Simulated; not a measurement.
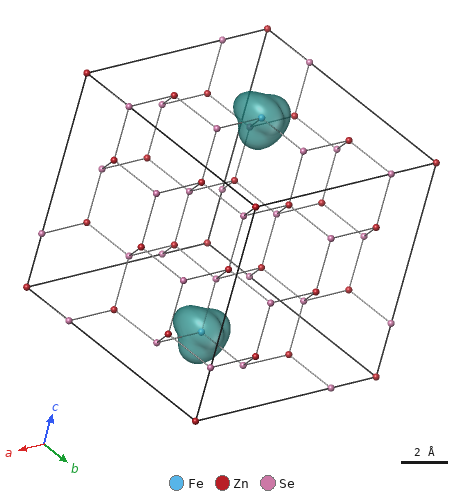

Zn15FeSe16 (cell with a defect). Isosurfaces of the magnetisation density (up minus down) at +0.03 (teal) and −0.03 e/Å³ (pink), seen at an oblique angle. Sticks mark near contacts.

Spin-polarised.

Theory: DFT PBE, scalar-relativistic, plane waves, PAW.

The density is the valence pseudo-density of a PAW calculation; it isn't the true density close to the nuclei.

Which atoms carry the moments, and with what signs?

The largest spin moments sit on Fe: +3.2 μB in one cell of 32 atoms: a single local moment. The cell of the calculation (32 atoms) carries 4.0 μB of net spin moment. Only one sign reaches the isovalue.

Time and hardware: the PBE relaxation behind this (32 atoms in its input) needed 11 min of wall time on 4 threads of Arm Neoverse V2, with a peak memory of 4.4 GiB. The host was shared, and the program was a development build.
